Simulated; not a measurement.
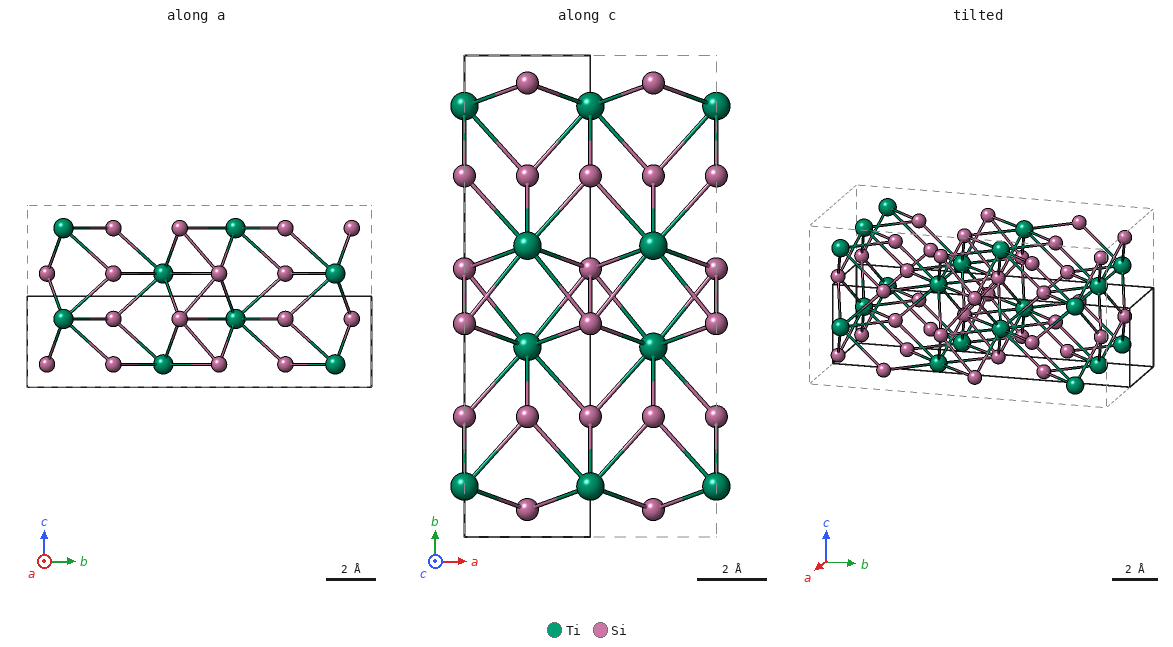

Crystal structure, ball-and-stick style, seen along the a axis, along the c axis and slightly off an axis. One conventional unit cell is drawn solid; the view covers 2×1×2 cells.

State composition, symmetry and coordination.

- This is TiSi₂.
- The atoms follow space group Cmcm (No. 63); the Bravais lattice is base-centred orthorhombic.
- Content of the cell: 4 Ti, 8 Si (Z = 4).

The structure comes from a structure listed in the Materials Project. Later steps of the study changed the cell or its atoms. The atoms were relaxed in a fixed cell with the program, DFT PBE, scalar-relativistic, plane waves, PAW.

At this level of theory the run's own cell isn't at rest (stretched, at -12 GPa), so its distances can differ from those at equilibrium, the more so the softer the solid.

Cost: the PBE relaxation behind this (12 atoms in its input) took 5.4 min on one thread of Arm Neoverse V1, with a peak memory of 0.93 GiB. The host was shared, and the program was a development build.
